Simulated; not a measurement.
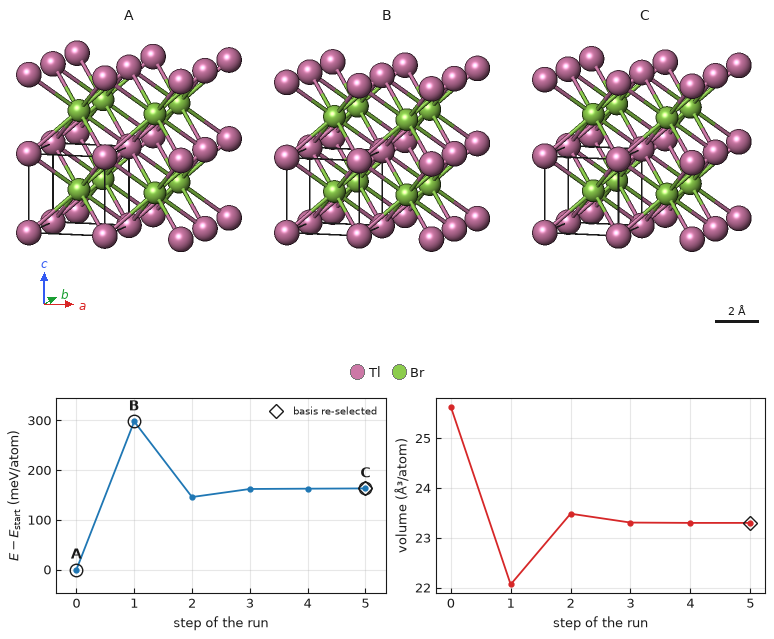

Frames of a relaxation of solid TlBr (set up in Pm-3m), marked on the history of the run. The picture is a ball-and-stick view of the cell of the calculation, repeated 2 × 2 × 2 with one cell outlined, seen slightly off an axis.

Case: relaxed at 15 GPa.

Theory: DFT PBE+D3(BJ), scalar-relativistic, plane waves, PAW. Settings: plane-wave cutoff 420 eV; k-point mesh 8 × 8 × 8; occupations fixed; target pressure 15 GPa; no spin polarisation; cell and atoms relaxed; force threshold 0.001 eV/Å; at most 60 steps.

Q: Describe the path.

A: Over 4 accepted moves (5 points after the start) the energy rises by 163 meV per atom. With the target pressure of 15 GPa, the enthalpy E + pV changes by −55.2 meV per atom. All forces vanish by symmetry, so only the cell relaxes. Pressure: 7.99 GPa at the start and 14.99 GPa at the end. At 1 point the geometry stayed and the basis and grid were re-selected for the new cell (energy shift of 0.5 meV per atom at most each time). No atom moves by more than 0.005 Å relative to the cell. Cell: a = b = c 3.715 → 3.599 Å (−3.1 %). Volume −9.1 %. Some distances before and after: Br–Tl 3.217 → 3.116 Å. The space group stays Pm-3m (No. 221). Energy changes below include the shifts from bases selected anew. From step 0 to 1: volume −13.9 %, energy +298 meV per atom. From step 1 to 5: volume +5.6 %, energy −135 meV per atom.

Run time: the PBE+D3(BJ) cell relaxation behind this (2 atoms in its input) took 19 s of wall time on one thread of Arm Neoverse N1. The command was `dft run input.yaml --threads 1 --pin off --max-ram 1228MiB --backend cpu --events-out ev --progress --plain --runs-dir out`. The host was shared, so the time is rough. The program was a development build.
